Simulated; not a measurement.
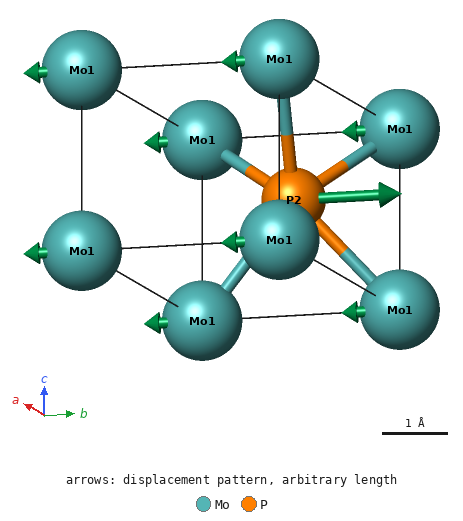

Normal modes of crystalline MoP relaxed at 30 GPa, space group P-6m2 (No. 187), at the zone centre. The optical levels lie at 466 (×2), 492 cm⁻¹. One mode is drawn. The green arrows give the relative displacements of the atoms. Style: ball-and-stick. Shown: the cell of the calculation, from a free direction.

These are results of DFT PBEsol, scalar-relativistic, plane waves, PAW, not measurements. Set-up: plane-wave cutoff 420 eV; k-point mesh 18 × 18 × 14; occupations fermi dirac; smearing width 0.15 eV; target pressure 30 GPa; no spin polarisation.

The frequencies depend somewhat on the k-mesh and the smearing.

Which of these frequencies is the drawn mode's?

The level at 466 cm⁻¹. This is the E′ mode (doubly degenerate; one member of the set is drawn), the lowest optical level, infrared- and Raman-active by symmetry. The P sublattice moves against the Mo sublattice, along b; the kinetic energy is shared as P 76 %, Mo 24 %. The crystal is a metal, so free carriers screen the infrared response.

The PBEsol phonon run behind this took 1.9 min (wall time) on one thread of Intel Xeon Platinum 8259CL (Skylake/Cascade Lake), with a peak memory of 1.1 GiB. Command: `dft run input.yaml --threads 1 --pin off --max-ram 3072MiB --backend cpu --events-out ev --progress --plain --runs-dir out`. The host was shared, and the program was a development build.
